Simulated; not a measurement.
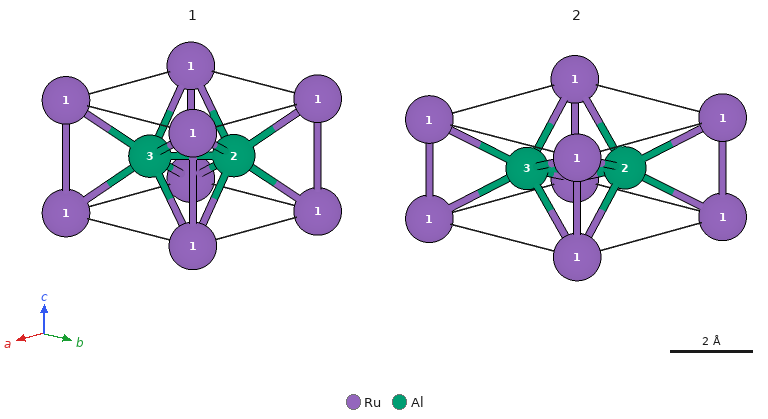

Two geometries of crystalline Al$_{2}$Ru (a generated structure, set up in P6/mmm) (coarse preliminary run), drawn at one scale. One is the start of a relaxation, the other its converged end. A ball-and-stick model of the cell of the calculation, seen from a free direction.

The calculation used an electronic-structure code, DFT PBEsol, scalar-relativistic, plane waves, PAW. Set-up: plane-wave cutoff 420 eV; k-point mesh 6 × 6 × 6; occupations gaussian; smearing width 0.1 eV; no spin polarisation; cell and atoms relaxed; force threshold 0.05 eV/Å; at most 60 steps.

Which geometry has the lower energy?

Structure 2 is the relaxed one. Case: B → Al, Fe → Ru on all its sites, cell and atoms relaxed. No atom moves by more than 0.005 Å relative to the cell. The drawn cell changes as follows: a = b 3.587 → 4.179 Å (+16.5 %), c 3.139 → 2.764 Å (−12.0 %); the volume changes by +19.5 %. Among the contacts that change: Ru1–Ru1 3.139 → 2.764 Å, Al2–Al3 2.071 → 2.413 Å, Ru1–Al2 2.598 → 2.780 Å. The space group stays P6/mmm (No. 191). The energy falls by 3.860 eV per cell of the calculation in 6 accepted moves (8 points after the start). All forces vanish by symmetry, so only the cell relaxes. Pressure: 64.90 GPa at the start and 0.32 GPa at the end. At 2 points the geometry stayed and the basis and grid were re-selected for the new cell (energy shift of 52.1 meV per cell of the calculation at most each time). Cost: 10 s on 1 thread of Arm Neoverse V2, on a shared host, peak memory 0.28 GiB.
